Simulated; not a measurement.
# Energy of InGaAs2 along a shift of atoms along one path

System: InGaAs2 (4 atoms in the cell).
Method: DFT PBEsol, scalar-relativistic, plane waves, PAW, no spin polarisation.

The 7 runs differ only in the geometry, by a shift of atoms along one path in a fixed cell. The shift s is measured from run 4: As3 moves along the Cartesian direction (−0.99, −0.16, 0.00), and In1, Ga2 and As4 with it in fixed proportion. The structure derives from a Materials Project entry.

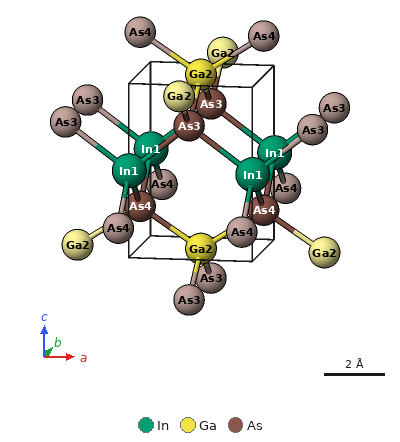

Figure 1. The structure of run 4 (ball-and-stick view of the cell of the calculation, seen slightly off an axis; neighbours outside the cell are drawn fainter; atoms are numbered from 1 in the order of the input).

### Input of run 4
```yaml
crystal:
  lattice:
    - [4.2250012014, 0.0, 0.0]
    - [0.0, 4.2250012014, 0.0]
    - [0.0, 0.0, 5.962148]
  atoms:
    - { symbol: In, position: [0.0057308081, -0.0023404935, 0.5] }
    - { symbol: Ga, position: [0.4972412049, 0.501126707, 0.0] }
    - { symbol: As, position: [0.489494251, -0.0017523069, 0.768475] }
    - { symbol: As, position: [0.0042906056, 0.5042906056, 0.231525] }
basis:
  ecutwfc: 420
kpoints:
  mp_grid: { grid: [12, 12, 8] }
hamiltonian:
  xc: pbesol
scf:
  occupations: { method: gaussian, width: 0.15 }
output:
  forces: true
  stress: true
  eigenvalues: true
```

Command:
```bash
dft run input.yaml --threads 2 --pin off --max-ram 5120MiB --backend cpu --events-out ev --progress --plain --runs-dir out
```

Run 3 differs from it as follows:
```diff
-    - { symbol: In, position: [0.0057308081, -0.0023404935, 0.5] }
-    - { symbol: Ga, position: [0.4972412049, 0.501126707, 0.0] }
-    - { symbol: As, position: [0.489494251, -0.0017523069, 0.768475] }
-    - { symbol: As, position: [0.0042906056, 0.5042906056, 0.231525] }
+    - { symbol: In, position: [0.0038205387, -0.001560329, 0.5] }
+    - { symbol: Ga, position: [0.4981608033, 0.500751138, 0.0] }
+    - { symbol: As, position: [0.4929961673, -0.0011682046, 0.768475] }
+    - { symbol: As, position: [0.0028604037, 0.5028604037, 0.231525] }
```

### Results, with one run withheld

```csv
run,shift s of As3 (Å),"free energy per atom, from the lowest run given (meV)",pressure (GPa),force along the path (eV/Å)
1,−0.1650,34.48,−2.05,2.686
2,−0.1050,4.37,−2.51,1.333
3,−0.0150,?,?,?
4,0.0000,0.00,−2.57,−0.999
5,0.0300,10.00,−2.42,−1.669
6,0.0450,16.89,−2.31,−2.006
7,0.0600,25.05,−2.19,−2.345
```

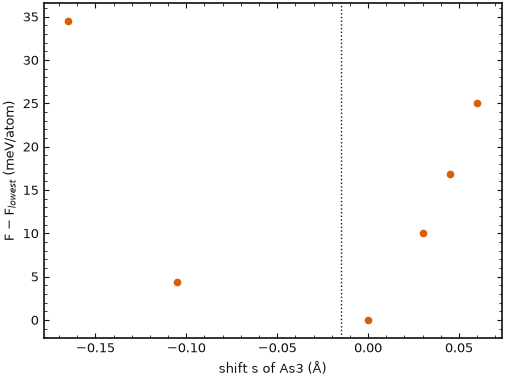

Figure 2. Free energy per atom of the runs given; the dotted line marks run 3.

Fit the runs given and predict run 3.

A cubic polynomial in the coordinate, fitted to the 6 runs given, misses them by at most 0.01 meV per atom. With x = s + 0.0225, it reads F = −4.2428 + 125.38 x + 2784.1 x² − 18.461 x³ (meV per atom). At run 3 it gives −3.15 meV per atom, and the run itself gives −3.12. The slope of the fit gives a force −dF/ds of −0.669 eV/Å along the path (summed over the atoms that move), and the printed forces give −0.665 eV/Å. The fit has its minimum at s = −0.0450 Å.

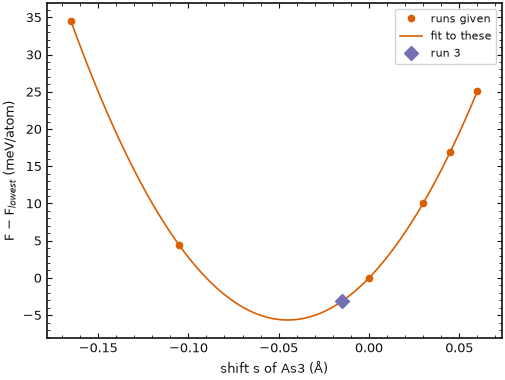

Figure 3. The fit and the withheld run.

### Output, shortened to warnings, some set-up lines, iterations and results (run 3)
```
Basis set: ecut = 420 eV, 2071 PW (Γ), exchange–correlation on 60×60×80 points (8 copies of the dense FFT grid, shifted against one another)
Symmetry: 1 space group operations
k-points: 580 of 1152 (time reversal used)
Initial density: superposition of atomic densities (neutral atoms: chi_scale 0, normalization atom), corrected by the library's trained network
[...]
SCF iter   1: F=—  HF=-18895.565231 eV  |F-HF|=—  |Δ(HF+E_count)|=         —  Δρ=3.84e-3  dr2=2.81e-2  ethr=1.77e-3  ⟨swp⟩=5.7  Hψ=76770  notcnv=0
SCF iter   2: F=—  HF=-18895.555167 eV  |F-HF|=—  |Δ(HF+E_count)|=   1.01e-2  Δρ=1.91e-3  dr2=5.98e-3  ethr=5.02e-5  ⟨swp⟩=2.1  Hψ=35092  notcnv=0
SCF iter   3: F=—  HF=-18895.554067 eV  |F-HF|=—  |Δ(HF+E_count)|=   1.10e-3  Δρ=5.94e-4  dr2=5.84e-4  ethr=1.07e-5  ⟨swp⟩=2.0  Hψ=26252  notcnv=0
SCF iter   4: F=—  HF=-18895.554074 eV  |F-HF|=—  |Δ(HF+E_count)|=   7.30e-6  Δρ=2.79e-4  dr2=1.29e-4  ethr=1.04e-6  ⟨swp⟩=2.5  Hψ=33245  notcnv=0
SCF iter   5: F=—  HF=-18895.554134 eV  |F-HF|=—  |Δ(HF+E_count)|=   6.01e-5  Δρ=1.41e-4  dr2=2.41e-5  ethr=2.30e-7  ⟨swp⟩=2.0  Hψ=29116  notcnv=0
SCF iter   6: F=—  HF=-18895.554143 eV  |F-HF|=—  |Δ(HF+E_count)|=   8.22e-6  Δρ=3.94e-5  dr2=1.68e-6  ethr=4.31e-8  ⟨swp⟩=2.0  Hψ=29154  notcnv=0
SCF iter   7: F=—  HF=-18895.554145 eV  |F-HF|=—  |Δ(HF+E_count)|=   2.84e-6  Δρ=1.43e-5  dr2=1.54e-7  ethr=3.01e-9  ⟨swp⟩=2.0  Hψ=34954  notcnv=0
SCF iter   8: F=-18895.554145 eV  HF=-18895.554145 eV  |F-HF|=3.82e-9  |Δ(HF+E_count)|=   4.73e-8  Δρ=4.47e-6  dr2=1.83e-8  ethr=1.79e-10  ⟨swp⟩=7.5  Hψ=83987  notcnv=0
SCF 1 converged in 8 iterations: F = -18895.554145 eV  dr2 = 1.83e-8
SCF converged after 8 iterations
Free energy (F): -18895.554145 eV
Harris-Foulkes:  -18895.554145 eV  (|F-HF|=3.82e-9)
Internal energy: -18895.553784 eV  (E = F + TS)
E sigma→0 (E₀):  -18895.553964 eV
Entropy (-TS):   -0.000362 eV (-0.090 meV/atom)
Fermi energy:    7.255919 eV
--- Per-component energies (eV) ---
  E_band       = -669.105501
  E_kinetic    = 563.377010
  E_local      = -7398.126364  (includes V_loc(G=0)·N_el)
  E_nonlocal   = -542.106041
  E_hartree    = 3637.873705
  E_xc         = -437.617395
  E_vxc        = -314.244253  (∫ρ·V_xc dr)
  E_paw        = -9620.590314  (= ΣΔE_a)
  E_vpaw       = -253.759398  (= ΣTr[D̂ρ^β])
  E_aug_tail   = -0.000064  (compensation charges beyond the density's cutoff)
  E_ewald      = -5101.396058
  E_core_change = 3.031738  (= ΣΔE_core)
  E_smearing   = -0.000362  (= −TS)
  E_closure    = 0.000000  (closes the sum)
  Σ components = -18895.554145   (vs F -18895.554145, Δ=0.00e0)
--- Forces (eV/Å), atoms counted from 1 ---
  atom   1  In    -0.28654540     0.11690660    -0.01540117
  atom   2  Ga     0.08373169    -0.03417300    -0.00383208
  atom   3  As     0.34273007     0.05713355     0.05412881
  atom   4  As    -0.13991349    -0.13986831    -0.03489546
  max |Σ_I F_I| component: 2.87e-6 eV/Å
--- Stress (GPa, compression-positive) ---
       -2.745326       0.000023       0.310371
        0.000023      -2.784840       0.126520
        0.310371       0.126520      -2.328810
  P = ⅓ Tr σ = -2.6197 GPa (-26.197 kbar)
```

Timing: 7 timed runs behind this (PBEsol single point; inputs of 4 atoms) needed 59 to 71 s of wall time each (median 65 s), on 2 threads of Intel Xeon Platinum 8488C (Sapphire Rapids). The hosts were shared, so the times are rough. The program was a development build.
